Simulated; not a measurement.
**Ge: density, localisation and related maps**

The calculation's input:

```
crystal:
  lattice:
    - [4.0504045371, 0.0, 0.0]
    - [-2.0252022686, 3.5077532247, 0.0]
    - [0.0, 0.0, 10.993359]
  atoms:
    - { symbol: Ge, position: [0.0, 0.0, 0.977452] }
    - { symbol: Ge, position: [0.0, 0.0, 0.477452] }
    - { symbol: Ge, position: [0.33333333, 0.66666667, 0.914848] }
    - { symbol: Ge, position: [0.66666667, 0.33333333, 0.414848] }
basis:
  ecutwfc: 500
kpoints:
  mp_grid: { grid: [12, 12, 4] }
hamiltonian:
  xc: r2scan
scf:
  occupations: { method: gaussian, width: 0.1 }
output:
  forces: true
  stress: true
  eigenvalues: true
  write_density: true
  write_potential: true
  elf: true
  volumetric_format: npy
relax:
  adjacent_minimum: "off"
  f_tol: 0.005
  max_steps: 80
  cell: { stress_tol: 0.05 }
```

Run with:

```sh
dft run input.yaml --threads 2 --pin off --max-ram 5120MiB --backend cpu --events-out ev --progress --plain --runs-dir out
```

Below, planes, directions and counts refer to the conventional cell (a = 3.86 Å, b = 3.86 Å, c = 6.17 Å, α = 90.00°, β = 90.00°, γ = 120.00°).

The fields are those of the run's last geometry, not of the input's.

Space group P6₃mc; a cell that goes back to a database of computed crystals (as listed there, or changed since), not necessarily the ambient phase.

The calculation used DFT r2SCAN, scalar-relativistic, plane waves, PAW.

In a PAW calculation such maps are meaningful between the atoms, not at the nuclei.

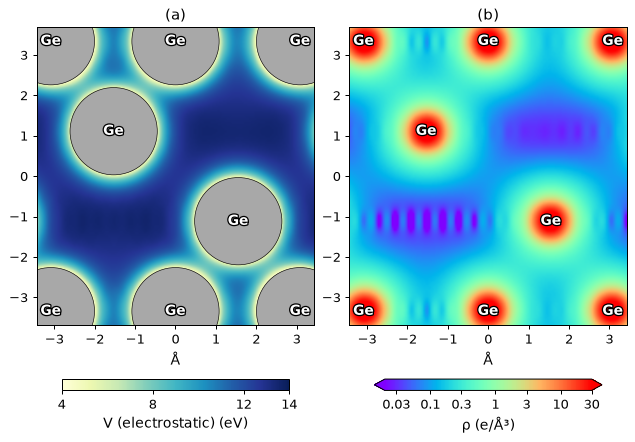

Figure 1. (a) electrostatic potential (local pseudopotential plus Hartree) felt by an electron; (b) valence electron density on the (110) plane of the conventional cell. Grey discs cover the atomic cores in the potential map.

Q: Interpret the plot.

A: The section cuts through Ge sites.
Ge–Ge (2.70 Å): ρ at the midpoint is about 0.32 e/Å³.
The density dies away to nearly zero in the voids.
Outside the cores the potential energy rises away from the atoms and is highest about 2.3 Å from the nearest atoms; its zero is arbitrary.

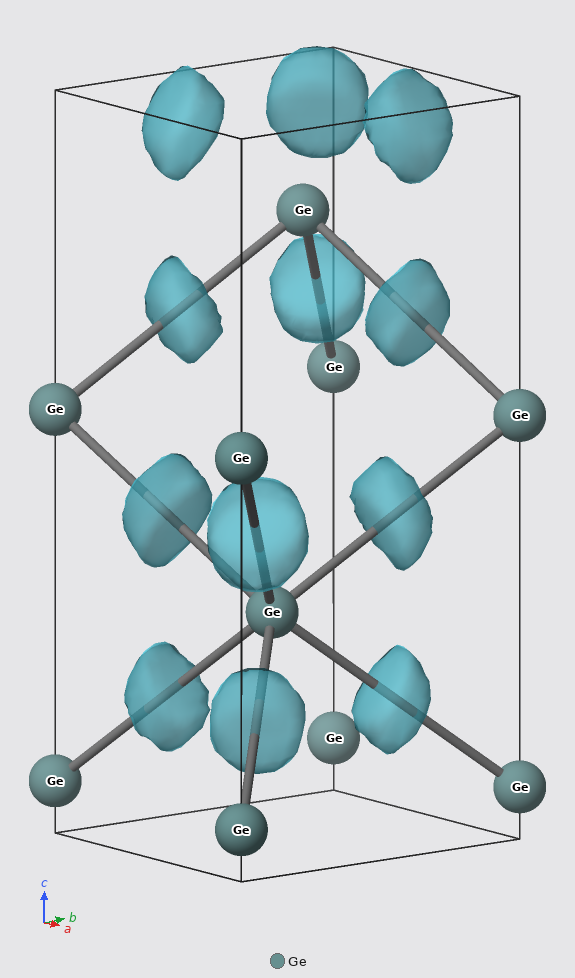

Figure 2. Isosurface of the electron localisation function at 0.55 (cyan), seen slightly off an axis. Core shells and regions of very low density are left out. Sticks mark near contacts.

Q: Where are the electrons localised?

A: The surface consists of twelve regions between bonded Ge–Ge atoms, counted in one cell of 4 atoms. Regions shared between cells count once.


Ge–Ge (2.70 Å): the ELF peaks at about 0.60 between the atoms.

Q: Metal or insulator at this level of theory?

A: It is gapless in this calculation (a metal or semimetal).

A run of the r2SCAN cell relaxation behind this (4 atoms in its input) took 2.7 min of wall time on 2 threads of AMD EPYC 9R45 (Zen 5), with a peak memory of 0.94 GiB. The host was shared, and the program was a development build.
